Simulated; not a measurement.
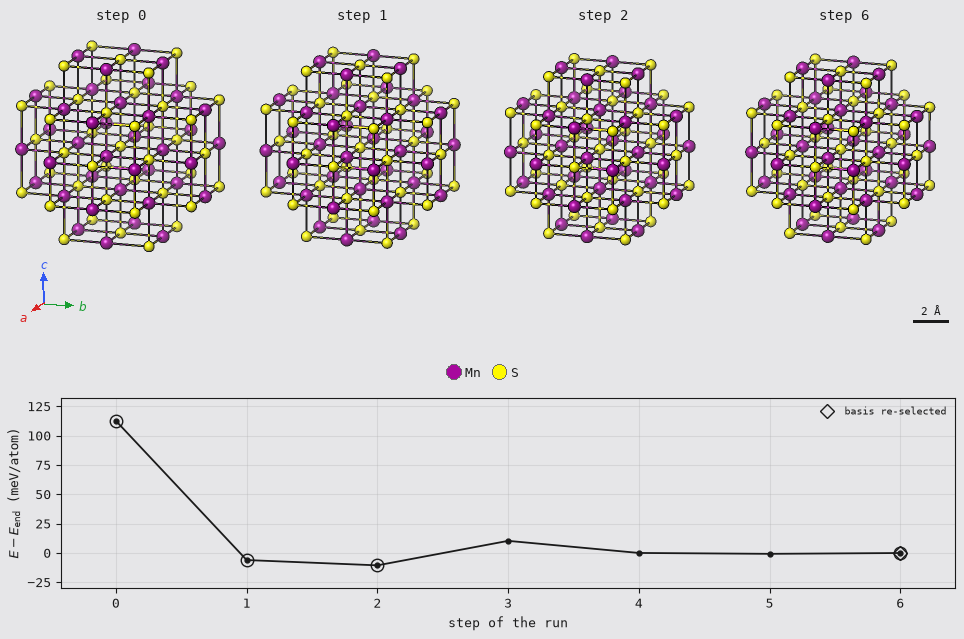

Frames of a relaxation of crystalline MnS (set up in R-3m), marked on the history of the run. The picture is a ball-and-stick view of the larger cell on standard axes (4 times the calculation's cell), seen slightly off an axis.

The run lets cell and atoms move.

Computed with Kohn-Sham DFT of a periodic cell, LDA, built-in PAW.

Input file:
```yaml
crystal:
  lattice:
    - [1.8299960138, 1.0565486912, 2.9709202777]
    - [-1.8299960138, 1.0565486912, 2.9709202777]
    - [0.0, -2.1130973823, 2.9709202777]
  atoms:
    - { symbol: Mn, position: [0.0, 0.0, 0.0], spin: 4.0 }
    - { symbol: S, position: [0.5, 0.5, 0.5] }
hamiltonian:
  xc: lda
  pseudopotentials: { kind: paw }
magnetization:
  spin_polarized: true
kpoints:
  mp_grid: { grid: [7, 7, 7] }
scf:
  occupations: { method: fermi_dirac, width: 0.05 }
output:
  forces: true
  stress: true
  eigenvalues: true
  write_density: true
  write_potential: true
  elf: true
  volumetric_format: npy
relax:
  f_tol: 0.01
  max_steps: 40
  cell: { stress_tol: 0.05, p_target: 10.0 }
```

Command:
```bash
dft run input.yaml --threads 2 --pin off --max-ram 5632MiB --backend cpu --events-out ev --progress --plain --runs-dir out
```

> Describe the path.

After 5 accepted moves (6 points after the start) the energy has fallen by 113 meV per atom. With the target pressure of 10 GPa, the enthalpy E + pV changes by −407 meV per atom. All forces vanish by symmetry, so only the cell relaxes. The pressure goes from −10.46 to 9.98 GPa. At 1 point the geometry stayed and the basis and grid were re-selected for the new cell (energy shift of 0.7 meV per atom at most each time). No atom moves by more than 0.005 Å relative to the cell. The drawn cell changes as follows: a = b = c 5.166 → 4.644 Å (−10.1 %), α 90.2° → 90.0°, β 89.8° → 90.0°, γ 89.8° → 90.0°; the volume changes by −27.3 %. Near-neighbour distances that change, for instance: Mn–S 2.583 → 2.322 Å. Within 0.06 Å the space group is Fm-3m at the start and Fm-3m at the end; at a tighter tolerance it can be lower. Energy changes below include the shifts from bases selected anew. From step 0 to 1: volume −13.8 %, energy −119 meV per atom. From step 1 to 2: volume −14.5 %, energy −4.5 meV per atom. From step 2 to 6: volume −1.4 %, energy +10.5 meV per atom.

Limits of the set-up: only the magnetic order of this start and cell was tried (total moment 3.1 μB per cell).

Timing: the LDA cell relaxation behind this (2 atoms in its input) took 11 s of wall time on 2 threads of Arm Neoverse V2, with a peak memory of 0.33 GiB. The host was shared, so the time is rough. The program was a development build.
